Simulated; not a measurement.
The compound is LaSb2Au (space group P4/nmm, No. 129), taken as the end point of a relaxation with DFT, r2SCAN, plane waves, PAW.

```yaml
crystal:
  lattice:
    - [4.44050, 0.00000, 0.00000]
    - [0.00000, 4.44050, 0.00000]
    - [0.00000, 0.00000, 10.75419]
  atoms:
    - { symbol: La, position: [0.50000, 0.00000, 0.74642] }
    - { symbol: La, position: [0.00000, 0.50000, 0.25358] }
    - { symbol: Sb, position: [0.50000, 0.00000, 0.16780] }
    - { symbol: Sb, position: [0.00000, 0.50000, 0.83220] }
    - { symbol: Sb, position: [0.00000, 0.00000, 0.50000] }
    - { symbol: Sb, position: [0.50000, 0.50000, 0.50000] }
    - { symbol: Au, position: [0.00000, 0.00000, 0.00000] }
    - { symbol: Au, position: [0.50000, 0.50000, 0.00000] }
```

Bonds are taken as Au–Sb below 3.2 Å and Sb–Sb below 3.5 Å; La is left out of the net, as the electropositive filling of the structure. Simplification: prune 0- and 1-connected atoms, fold 2-connected ones into links.

Derive the underlying net.

The result is a uninodal 4-connected, two-periodic (layers) net: Sb and Au are 4-connected nodes. It is the sql net, known from the square lattice. The layers lie parallel to (001).

```
     node  links  point symbol  coordination sequence
Sb and Au      4         4⁴·6²        4 8 12 16 20 24
```

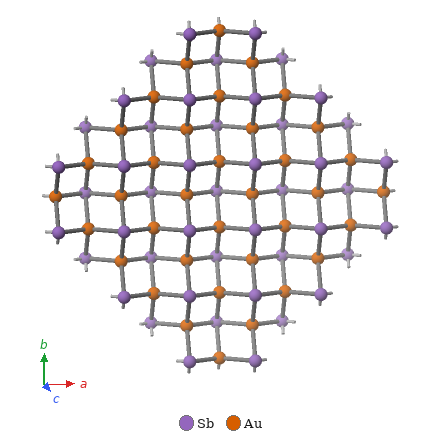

Nodes are coloured by element. One layer is drawn. Edges to nodes outside the piece are drawn as stubs.

The r2SCAN relaxation behind this (8 atoms in its input) took 98 s on 2 threads of AMD EPYC 7R13 (Zen 3), with a peak memory of 1.1 GiB. Launch command: `dft run input.yaml --threads 2 --pin off --max-ram 29491MiB --backend cpu --events-out ev --progress --plain --runs-dir out`. The host was shared with other jobs. The program was a development build.
